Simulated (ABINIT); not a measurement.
## Geometry relaxation of Co (part 4 of 4)

Continued. System: Co (P6₃/mmc, 2 atoms in the cell). Method: Kohn-Sham DFT of a periodic cell, LDA, JTH PAW LDA v2.0, spin-polarised (ABINIT 10.8.3); cutoff 707.5 eV, 7×7×4 k-mesh, fermi-dirac of 0.05 eV, collinear spins. The structure derives from a Materials Project entry.

Geometry of the input (Å; fractional positions):
```
2.4720  0.0000  0.0000
-1.2360  2.1408  0.0000
0.0000  0.0000  4.0211
Co 0.6667  0.3333  0.7500
Co 0.3333  0.6667  0.2500
```

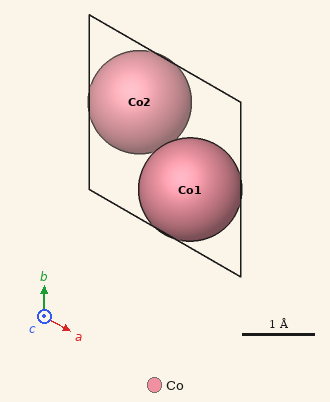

Figure 1. The geometry at step 3 of the log (spheres-only view of the cell of the calculation, along the c axis; atoms are numbered from 1 in the order of the input).

### Trajectory as extended XYZ (Å, eV, eV/Å), 7 frames, from step=0 to step=6
```
2
Lattice="2.4720 0.0000 0.0000 -1.2360 2.1408 0.0000 0.0000 0.0000 4.0211" Properties=species:S:1:pos:R:3:forces:R:3 step=0 energy=-7974.96174
Co    1.2360    0.7136    3.0159    0.0000   0.0000   0.0000
Co    0.0000    1.4272    1.0053    0.0000   0.0000   0.0000
2
Lattice="2.4374 0.0000 0.0000 -1.2187 2.1108 0.0000 0.0000 0.0000 3.9571" Properties=species:S:1:pos:R:3:forces:R:3 step=1 energy=-7975.01730
Co    1.2187    0.7036    2.9678    0.0000   0.0000   0.0000
Co    0.0000    1.4072    0.9893    0.0000   0.0000   0.0000
2
Lattice="2.4248 0.0000 0.0000 -1.2124 2.1000 0.0000 0.0000 0.0000 3.9257" Properties=species:S:1:pos:R:3:forces:R:3 step=2 energy=-7975.02220
Co    1.2124    0.7000    2.9443    0.0000   0.0000   0.0000
Co    0.0000    1.4000    0.9814    0.0000   0.0000   0.0000
2
Lattice="2.4271 0.0000 0.0000 -1.2136 2.1019 0.0000 0.0000 0.0000 3.9241" Properties=species:S:1:pos:R:3:forces:R:3 step=3 energy=-7975.02239
Co    1.2136    0.7006    2.9431    0.0000   0.0000   0.0000
Co    0.0000    1.4013    0.9810    0.0000   0.0000   0.0000
2
Lattice="2.4295 0.0000 0.0000 -1.2148 2.1040 0.0000 0.0000 0.0000 3.9183" Properties=species:S:1:pos:R:3:forces:R:3 step=4 energy=-7975.02251
Co    1.2148    0.7013    2.9388    0.0000   0.0000   0.0000
Co    0.0000    1.4027    0.9796    0.0000   0.0000   0.0000
2
Lattice="2.4297 0.0000 0.0000 -1.2149 2.1042 0.0000 0.0000 0.0000 3.9164" Properties=species:S:1:pos:R:3:forces:R:3 step=5 energy=-7975.02252
Co    1.2149    0.7014    2.9373    0.0000   0.0000   0.0000
Co    0.0000    1.4028    0.9791    0.0000   0.0000   0.0000
2
Lattice="2.4297 0.0000 0.0000 -1.2149 2.1042 0.0000 0.0000 0.0000 3.9162" Properties=species:S:1:pos:R:3:forces:R:3 step=6 energy=-7975.02252
Co    1.2149    0.7014    2.9371    0.0000   0.0000   0.0000
Co    0.0000    1.4028    0.9790    0.0000   0.0000   0.0000
```

### Key numbers

| quantity | value |
| --- | --- |
| outcome | converged |
| space group (tolerance 0.01 Å) | P6₃/mmc (194) |
| electrons treated | 34 |
| free energy | −7975.0225 eV |
| Fermi energy | 15.460 eV |
| gap on the k-point mesh | none (metallic) |
| net moment of the cell | 2.94 μB |
| pressure | 0.00 GPa |
| final volume | 20.02 Å³ |
| largest force (length of the vector) at the end | under 0.001 eV/Å |
| final cell | a = 2.430 Å, b = 2.430 Å, c = 3.916 Å, α = 90.00°, β = 90.00°, γ = 120.00° |
| hardware | 1 thread of Intel Xeon @ 2.90GHz (Ice Lake), 192 GiB of memory available, shared host |
| wall time | 3.7 min |
| peak memory | 0.12 GiB |
